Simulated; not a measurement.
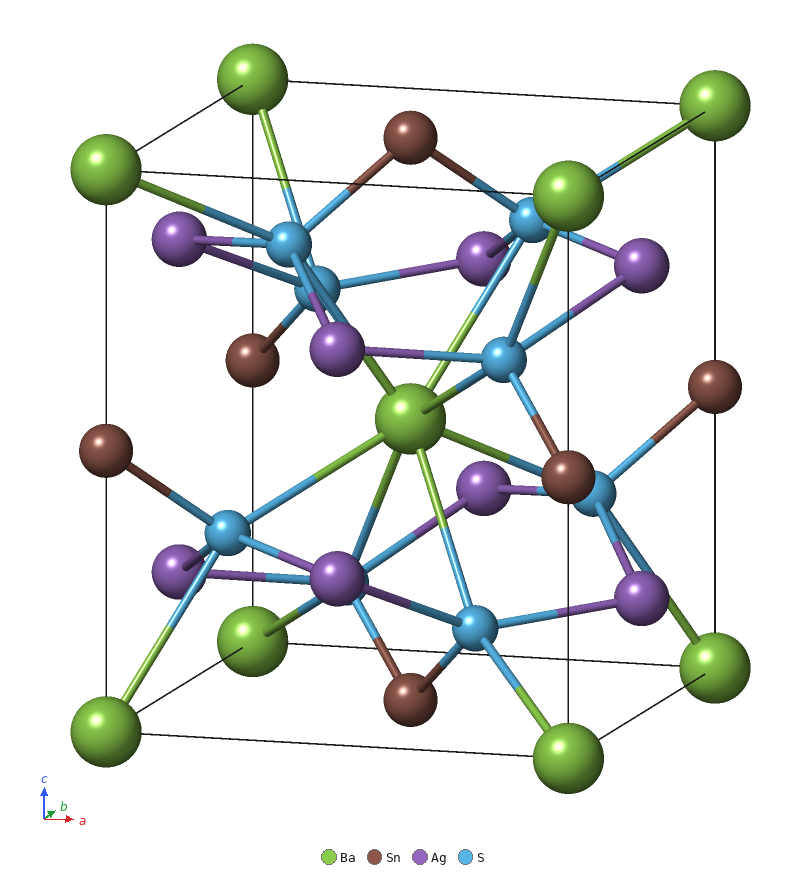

An orthographic ball-and-stick view of the structure, slightly off an axis. The edges of the conventional unit cell are marked. Cell: a = 6.84 Å, b = 7.11 Å, c = 8.10 Å, α = 90.00°, β = 90.00°, γ = 90.00°.

The model is a structure as deposited in the Crystallography Open Database, scaled to 99.4 % of the listed volume; its atoms and cell weren't optimised. It went into a calculation with the program.

Caption:

Answer. The solid is BaAg2SnS4. It belongs to space group I222 (No. 23) and has a body-centred orthorhombic lattice. It has 16 atoms to the cell (2 Ba, 4 Ag, 2 Sn, 8 S). The neighbours of Ba are eight S at about 3.3 Å. Sn is coordinated by four S in a tetrahedral arrangement at about 2.4 Å. The Ag atoms are each bonded to four S at about 2.5 to 2.8 Å. S is surrounded by two Ba, two Ag and one Sn (about 3.3 Å to Ba, 2.5 to 2.8 Å to Ag, 2.4 Å to Sn). The bonds build a three-dimensional framework.

All computed values are from the program, DFT, PAW plane waves, r2SCAN. Settings: a basis cut at 500 eV, k-points about 0.25 Å⁻¹ apart, cold smearing of 0.012 eV, no spin polarisation.

Is it conducting or gapped at this level?

Answer. A semiconductor at this level, with a gap of 0.89 eV on the k-mesh.

How are the electrons shared out in a Bader analysis?

Answer. Ba +1.54 e; Ag +0.39 e; Sn +1.61 e; S -0.98 e.

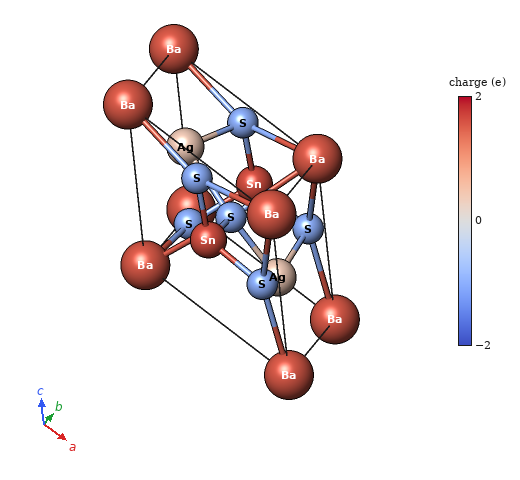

The atoms coloured by those charges. The run's cell of 8 atoms is drawn, so axes and origin can differ from the first picture.

Can this geometry be taken as optimised?

Answer. No. The largest force is 0.23 eV/Å, on S. The pressure is 1.5 GPa, so the cell would expand.

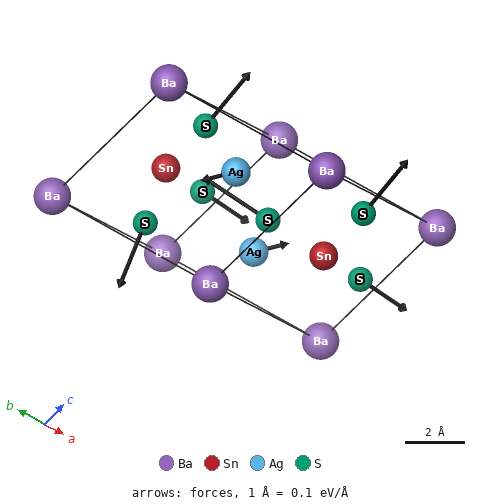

The forces as arrows. The run's cell of 8 atoms is drawn, so axes and origin can differ from the first picture.

Run time: the run behind this (8 atoms in its input) took 2.2 min (wall time) on one thread (processor not recorded). The program was a development build.
